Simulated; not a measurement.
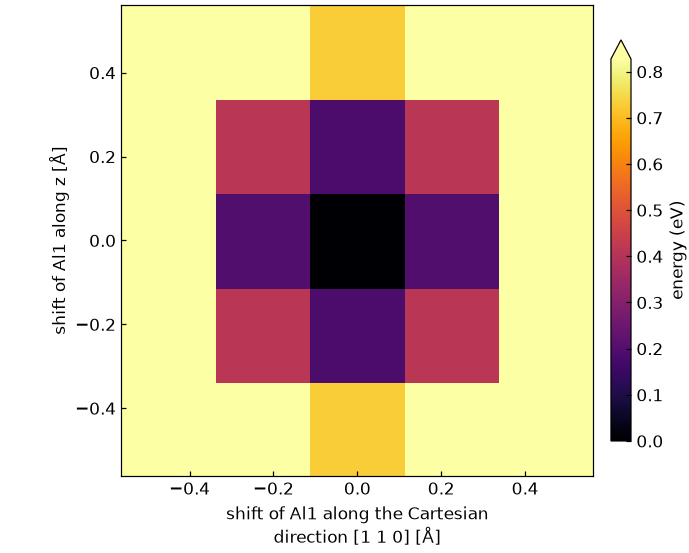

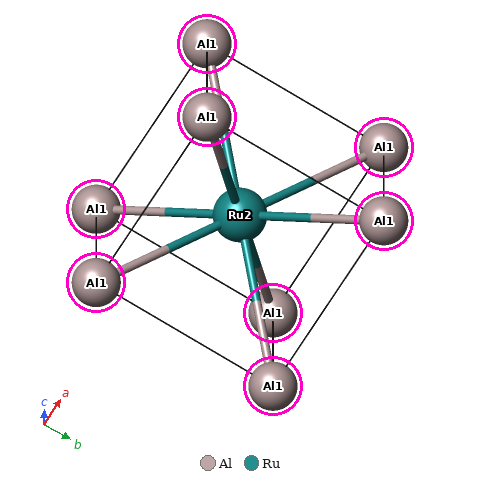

Energy landscape of AlRu (Pm-3m, No. 221; 2 atoms in the cell). Atom Al1 is moved over a plane while all other atoms and the cell stay fixed (its periodic images move with it) (x, y and z along the cube axes). Coordinates scanned: (1) shift of Al1 along the Cartesian direction [1 1 0]; (2) shift of Al1 along z. Grid: 5 × 5 points; 9 points were computed and 16 follow by symmetry. Points are written as (first, second). Energies are in eV per cell, from the lowest grid point. Theory: DFT PBE, scalar-relativistic, plane waves, PAW. Settings: cutoff 420 eV, k-mesh 20×20×20, gaussian smearing 0.15 eV, no spin polarisation.

In the figure: one coloured cell a grid point, one colour for all values above the top of the scale. The second picture is the structure at the lowest point

Summarise what can be read from the map.

Answer. The lowest grid point is at (0.000 Å, 0.000 Å). No other kind of well shows on this grid. The highest grid point, (−0.450 Å, −0.450 Å), lies 2.17 eV above the lowest. Near the minimum the well is nearly round, with a curvature of about 7.3 eV/Å².
